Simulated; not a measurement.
## Ta2N: a changed input and its effect

System: Ta2N (3 atoms in the cell).
Method of run 1: DFT PBE, scalar-relativistic, plane waves, PAW, no spin polarisation.

The structure derives from a Materials Project entry. Text and figures count atoms from 1; the logs count them from 0 in places.

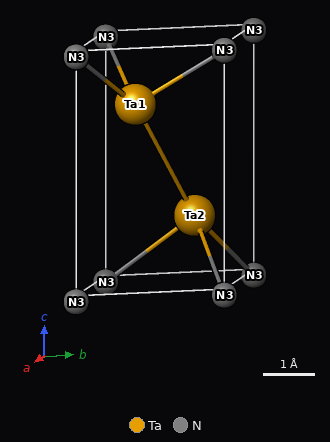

Fig. 1: The input geometry (ball-and-stick view of the cell of the calculation, seen slightly off an axis; atoms are numbered from 1 in the order of the input). An atom can appear more than once, as a periodic image. Near neighbours in the periodic cell (some may lie outside the picture): Ta has 3 N at 2.11 to 2.25 Å and 12 Ta at 2.99 to 3.10 Å; N has 6 Ta at 2.11 to 2.25 Å.

## Input file, run 1
```yaml
crystal:
  lattice:
    - [3.1011400556, 0.0, 0.0]
    - [-1.5505700278, 2.6856660688, 0.0]
    - [0.0, 0.0, 4.8818900623]
  atoms:
    - { symbol: Ta, position: [0.6666666667, 0.3333333333, 0.7458564141] }
    - { symbol: Ta, position: [0.3333333333, 0.6666666667, 0.2560463497] }
    - { symbol: "N", position: [0.0, 0.0, -0.0245806437] }
basis:
  ecutwfc: 420
kpoints:
  mp_grid: { grid: [18, 18, 10] }
hamiltonian:
  xc: pbe
scf:
  occupations: { method: gaussian, width: 0.15 }
output:
  forces: true
  stress: true
  eigenvalues: true
```

Command:
```bash
dft run input.yaml --threads 2 --pin off --max-ram 5120MiB --backend cpu --events-out ev --progress --plain --runs-dir out
```

Hardware: 2 threads of Intel Xeon @ 2.90GHz (Ice Lake), 192 GiB of memory available, shared host.

## Output, shortened to warnings, some set-up lines, iterations and results (run 1)
```
Basis set: ecut = 420 eV, 773 PW (Γ), exchange–correlation on 48×48×72 points (8 copies of the dense FFT grid, shifted against one another)
Symmetry: 6 space group operations
k-points: 330 of 3240 (time reversal used)
Initial density: superposition of atomic densities (neutral atoms: chi_scale 0, normalization atom), corrected by the library's trained network
[...]
SCF iter   1: F=—  HF=-20250.809216 eV  |F-HF|=—  |Δ(HF+E_count)|=         —  Δρ=5.41e-3  dr2=1.30e-2  ethr=1.77e-3  ⟨swp⟩=5.0  Hψ=29018  notcnv=0
SCF iter   2: F=—  HF=-20250.807570 eV  |F-HF|=—  |Δ(HF+E_count)|=   1.65e-3  Δρ=3.38e-3  dr2=5.23e-3  ethr=4.21e-5  ⟨swp⟩=1.0  Hψ=9240  notcnv=0
SCF iter   3: F=—  HF=-20250.806733 eV  |F-HF|=—  |Δ(HF+E_count)|=   8.37e-4  Δρ=6.64e-4  dr2=3.66e-4  ethr=1.69e-5  ⟨swp⟩=2.0  Hψ=7752  notcnv=0
SCF iter   4: F=—  HF=-20250.806662 eV  |F-HF|=—  |Δ(HF+E_count)|=   7.07e-5  Δρ=2.57e-4  dr2=2.05e-5  ethr=1.18e-6  ⟨swp⟩=2.0  Hψ=8862  notcnv=0
SCF iter   5: F=—  HF=-20250.806665 eV  |F-HF|=—  |Δ(HF+E_count)|=   3.31e-6  Δρ=8.99e-5  dr2=4.66e-6  ethr=6.63e-8  ⟨swp⟩=2.0  Hψ=9023  notcnv=0
SCF iter   6: F=—  HF=-20250.806664 eV  |F-HF|=—  |Δ(HF+E_count)|=   7.29e-7  Δρ=2.23e-5  dr2=1.90e-7  ethr=1.50e-8  ⟨swp⟩=2.0  Hψ=8769  notcnv=0
SCF iter   7: F=-20250.806664 eV  HF=-20250.806664 eV  |F-HF|=3.33e-9  |Δ(HF+E_count)|=   2.11e-9  Δρ=4.95e-6  dr2=1.06e-8  ethr=3.23e-10  ⟨swp⟩=5.0  Hψ=22043  notcnv=0
SCF 1 converged in 7 iterations: F = -20250.806664 eV  dr2 = 1.06e-8
SCF converged after 7 iterations
Free energy (F): -20250.806664 eV
Harris-Foulkes:  -20250.806664 eV  (|F-HF|=3.33e-9)
Internal energy: -20250.792388 eV  (E = F + TS)
E sigma→0 (E₀):  -20250.799526 eV
Entropy (-TS):   -0.014276 eV (-4.759 meV/atom)
Fermi energy:    19.683587 eV
--- Per-component energies (eV) ---
  E_band       = -177.055300
  E_kinetic    = 864.874714
  E_local      = -1245.293683  (includes V_loc(G=0)·N_el)
  E_nonlocal   = 73.751498
  E_hartree    = 430.631860
  E_xc         = -498.231259
  E_vxc        = -486.168336  (∫ρ·V_xc dr)
  E_paw        = -16920.699350  (= ΣΔE_a)
  E_vpaw       = -245.483624  (= ΣTr[D̂ρ^β])
  E_aug_tail   = 0.000400  (compensation charges beyond the density's cutoff)
  E_ewald      = -2955.826569
  E_smearing   = -0.014276  (= −TS)
  E_closure    = 0.000000  (closes the sum)
  Σ components = -20250.806664   (vs F -20250.806664, Δ=0.00e0)
--- Forces (eV/Å), atoms counted from 1 ---
  atom   1  Ta    -0.00000000    -0.00000000    -0.95581315
  atom   2  Ta    -0.00000000     0.00000000    -0.86086365
  atom   3  N      0.00000000     0.00000000     1.81669944
  max |Σ_I F_I| component: 2.26e-5 eV/Å
--- Stress (GPa, compression-positive) ---
        1.917824       0.000000      -0.000000
        0.000000       1.917824       0.000000
       -0.000000       0.000000       0.441768
  P = ⅓ Tr σ = 1.4258 GPa (14.258 kbar)
```

For run 2 the input was changed thus:
```diff
-    - { symbol: Ta, position: [0.6666666667, 0.3333333333, 0.7458564141] }
-    - { symbol: Ta, position: [0.3333333333, 0.6666666667, 0.2560463497] }
-    - { symbol: "N", position: [0.0, 0.0, -0.0245806437] }
+    - { symbol: Ta, position: [0.6666666667, 0.3333333333, 0.7446671867] }
+    - { symbol: Ta, position: [0.3333333333, 0.6666666667, 0.2548571223] }
+    - { symbol: "N", position: [0.0, 0.0, 0.0061451609] }
```

Predict how the results change.

With the same functional and potentials, run 2 lies 35.8 meV per atom lower. The pressure goes from 1.43 to 0.10 GPa. The largest force goes from 1.817 to 0.464 eV/Å. The number of SCF iterations is the same.

## Output, shortened to warnings, some set-up lines, iterations and results (run 2)
```
Basis set: ecut = 420 eV, 773 PW (Γ), exchange–correlation on 48×48×72 points (8 copies of the dense FFT grid, shifted against one another)
Symmetry: 6 space group operations
k-points: 330 of 3240 (time reversal used)
Initial density: superposition of atomic densities (neutral atoms: chi_scale 0, normalization atom), corrected by the library's trained network
[...]
SCF iter   1: F=—  HF=-20250.916217 eV  |F-HF|=—  |Δ(HF+E_count)|=         —  Δρ=5.20e-3  dr2=1.16e-2  ethr=1.77e-3  ⟨swp⟩=5.0  Hψ=28940  notcnv=0
SCF iter   2: F=—  HF=-20250.914726 eV  |F-HF|=—  |Δ(HF+E_count)|=   1.49e-3  Δρ=3.23e-3  dr2=4.68e-3  ethr=3.74e-5  ⟨swp⟩=1.0  Hψ=9240  notcnv=0
SCF iter   3: F=—  HF=-20250.914033 eV  |F-HF|=—  |Δ(HF+E_count)|=   6.92e-4  Δρ=7.71e-4  dr2=4.29e-4  ethr=1.51e-5  ⟨swp⟩=2.0  Hψ=7735  notcnv=0
SCF iter   4: F=—  HF=-20250.913949 eV  |F-HF|=—  |Δ(HF+E_count)|=   8.45e-5  Δρ=2.65e-4  dr2=2.25e-5  ethr=1.38e-6  ⟨swp⟩=2.0  Hψ=8820  notcnv=0
SCF iter   5: F=—  HF=-20250.913946 eV  |F-HF|=—  |Δ(HF+E_count)|=   2.97e-6  Δρ=5.30e-5  dr2=1.60e-6  ethr=7.26e-8  ⟨swp⟩=2.0  Hψ=8933  notcnv=0
SCF iter   6: F=—  HF=-20250.913946 eV  |F-HF|=—  |Δ(HF+E_count)|=   1.74e-7  Δρ=1.76e-5  dr2=1.37e-7  ethr=5.15e-9  ⟨swp⟩=2.0  Hψ=8607  notcnv=0
SCF iter   7: F=-20250.913946 eV  HF=-20250.913946 eV  |F-HF|=1.79e-8  |Δ(HF+E_count)|=   8.87e-9  Δρ=5.24e-6  dr2=2.32e-8  ethr=3.23e-10  ⟨swp⟩=5.0  Hψ=22124  notcnv=0
SCF 1 converged in 7 iterations: F = -20250.913946 eV  dr2 = 2.32e-8
SCF converged after 7 iterations
Free energy (F): -20250.913946 eV
Harris-Foulkes:  -20250.913946 eV  (|F-HF|=1.79e-8)
Internal energy: -20250.899890 eV  (E = F + TS)
E sigma→0 (E₀):  -20250.906918 eV
Entropy (-TS):   -0.014055 eV (-4.685 meV/atom)
Fermi energy:    19.695784 eV
--- Per-component energies (eV) ---
  E_band       = -177.067933
  E_kinetic    = 864.467583
  E_local      = -1242.308794  (includes V_loc(G=0)·N_el)
  E_nonlocal   = 73.554240
  E_hartree    = 429.339846
  E_xc         = -498.163830
  E_vxc        = -486.082059  (∫ρ·V_xc dr)
  E_paw        = -16920.607768  (= ΣΔE_a)
  E_vpaw       = -245.378803  (= ΣTr[D̂ρ^β])
  E_aug_tail   = 0.000392  (compensation charges beyond the density's cutoff)
  E_ewald      = -2957.181560
  E_smearing   = -0.014055  (= −TS)
  E_closure    = -0.000000  (closes the sum)
  Σ components = -20250.913946   (vs F -20250.913946, Δ=0.00e0)
--- Forces (eV/Å), atoms counted from 1 ---
  atom   1  Ta    -0.00000000    -0.00000000     0.23556436
  atom   2  Ta     0.00000000     0.00000000     0.22798053
  atom   3  N     -0.00000000    -0.00000000    -0.46367414
  max |Σ_I F_I| component: 1.29e-4 eV/Å
--- Stress (GPa, compression-positive) ---
        0.112729       0.000000      -0.000000
       -0.000000       0.112729      -0.000000
       -0.000000      -0.000000       0.066488
  P = ⅓ Tr σ = 0.0973 GPa (0.973 kbar)
```

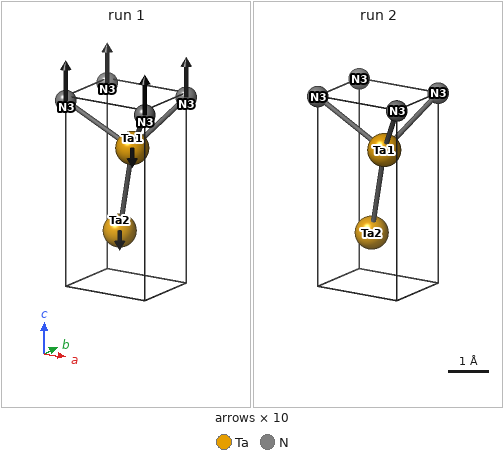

Fig. 2: The two input geometries at one scale (ball-and-stick view of the cell of the calculation, seen slightly off an axis). The black arrows on the first give the shifts of the atoms relative to the cell, with their mean removed, magnified 10 times. The atom that moves furthest is N3 (0.10 Å). Largest moves by element: N 0.10 Å, Ta 0.05 Å. (The mean shift of all atoms is removed.) The cell stays as it was. Among the contacts that change: Ta2–N3 2.254 → 2.163 Å, Ta1–N3 2.112 → 2.199 Å.

## The two runs side by side

| quantity | run 1 | run 2 |
| --- | --- | --- |
| outcome | converged | converged |
| free energy per atom (eV) | −6750.2689 | −6750.3046 |
| energy per atom, smearing taken to zero (eV) | −6750.2665 | −6750.3023 |
| gap on the mesh (eV) | 0.00 | 0.00 |
| pressure (GPa) | 1.43 | 0.10 |
| largest force (eV/Å) | 1.817 | 0.464 |
| SCF iterations | 7 | 7 |
| irreducible k-points | 330 | 330 |
| plane waves at Γ | 773 | 773 |
| wall time (shared host) | 9.4 s | 12 s |

For both runs: Spin–orbit coupling is left out, which matters for Ta. The cell holds an odd number of electrons but the run has no spin polarisation.
